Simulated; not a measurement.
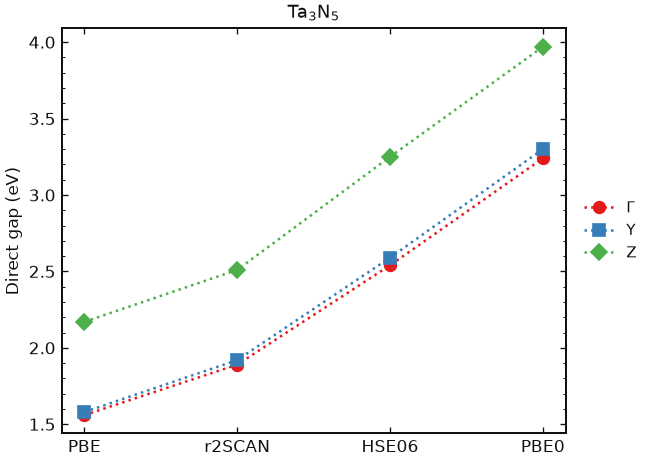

Direct gap at each named k point, by several methods on one cell of Ta3N5, space group Cmcm (No. 63), 16 atoms in the primitive cell, relaxed with r2SCAN; a = 5.48 Å, b = 5.48 Å, c = 10.30 Å, α = 90.00°, β = 90.00°, γ = 138.65°. All runs are without spin-orbit coupling and carry no moments. In reduced coordinates of the cell that was run, Y is (−0.5, 0.5, 0) and Z is (0, 0, 0.5). The cell is at 4 GPa in PBE. The smallest gap is indirect or lies off these points.

### Does PBE0 open these direct gaps by one amount over PBE?

The shifts are +1.68 eV at Γ, +1.72 eV at Y and +1.80 eV at Z, and at points that aren't plotted +1.73 eV (S), +1.74 eV (R), +1.77 eV (T), +1.71 eV (X) and +1.78 eV (A): over the named points that both runs hold, a spread of 0.12 eV on a mean of 1.74 eV, so one shift describes them well.

### How do the methods rank at Γ?

From low to high: PBE 1.56, r2SCAN 1.89, HSE06 2.54, PBE0 3.24 eV.

| method | program | Γ (eV) | Y (eV) | Z (eV) |
| --- | --- | --- | --- | --- |
| PBE | unnamed code | 1.56 | 1.58 | 2.17 |
| r2SCAN | unnamed code | 1.89 | 1.92 | 2.51 |
| HSE06 | unnamed code | 2.54 | 2.59 | 3.25 |
| PBE0 | unnamed code | 3.24 | 3.30 | 3.97 |

Settings. PBE: built-in PAW set, 8×8×4 k mesh, 420 eV cutoff, Fermi-Dirac smearing of 0.02 eV. r2SCAN: built-in PAW set, 8×8×4 k mesh, 500 eV cutoff, fixed occupations. HSE06: built-in PAW set, 4×4×2 k mesh, 420 eV cutoff, fixed occupations. PBE0: built-in PAW set, 4×4×2 k mesh, 420 eV cutoff, fixed occupations.

Spin-orbit coupling is left out, which matters for Ta. The cell comes from a database of computed structures, and whether it is the stable form of this composition wasn't checked. r2SCAN, HSE06 and PBE0: the PAW data sets were made with another functional. LDA, GGA and most meta-GGA functionals understate gaps. HSE06 and PBE0: the k mesh is coarse, so the values aren't converged, least of all with exact exchange. Over all k points computed the smallest gap is 1.26 eV in PBE, 1.59 eV in r2SCAN, 2.26 eV in HSE06 and 2.96 eV in PBE0. In reduced coordinates of the cell that was run, S is (0, 0.5, 0), R is (0, 0.5, 0.5), T is (−0.5, 0.5, 0.5), X is (0.286, 0.286, 0) and A is (0.286, 0.286, 0.5).

Wall times with 16 atoms in the input: r2SCAN single point, 11 s; PBE band structure, 21 s; PBE0 single point, 92 s; HSE06 single point, 97 s. They ran on one NVIDIA H100 GPU, with 2 threads of AMD EPYC 7R13 (Zen 3). Each time covers all that its run computed. The hosts were shared, and the program was a development build.
